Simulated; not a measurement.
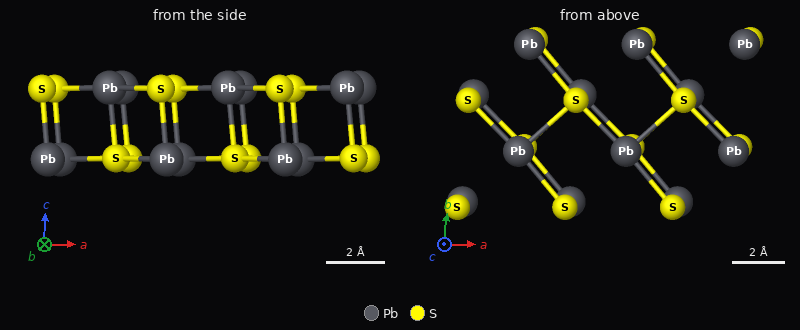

A ball-and-stick picture of a periodic sheet, seen from the side and from above. The surface normal points up in side views; the vacuum is left out. 3×2 cells are drawn in the plane, with atoms at the edges repeated.

The cell holds 2 Pb, 2 S.

Q: What are the top and bottom terminations?

A: The top face ends in Pb and S, the bottom face in Pb and S. The two faces are alike.

Q: How far does the slab extend along the normal?

A: About 2.5 Å from the lowest to the highest atom.

Q: How are the atomic planes stacked?

A: Two planes: PbS / PbS.

Provenance: a structure listed in the Materials Project. The cell was then strained or its atoms displaced on purpose. An electronic-structure calculation with the program was run on it.

At this level of theory the run's own cell isn't at rest (force components up to 1.6 eV/Å), so its distances can differ from those at equilibrium, the more so the softer the solid.

The PBEsol single point behind this (4 atoms in its input) needed 60 s of wall time on one thread (processor not recorded). Command: `dft run input.yaml --threads 1 --pin off --max-ram 1331MiB --backend cpu --events-out ev --progress --plain --runs-dir out`. The program was a development build.
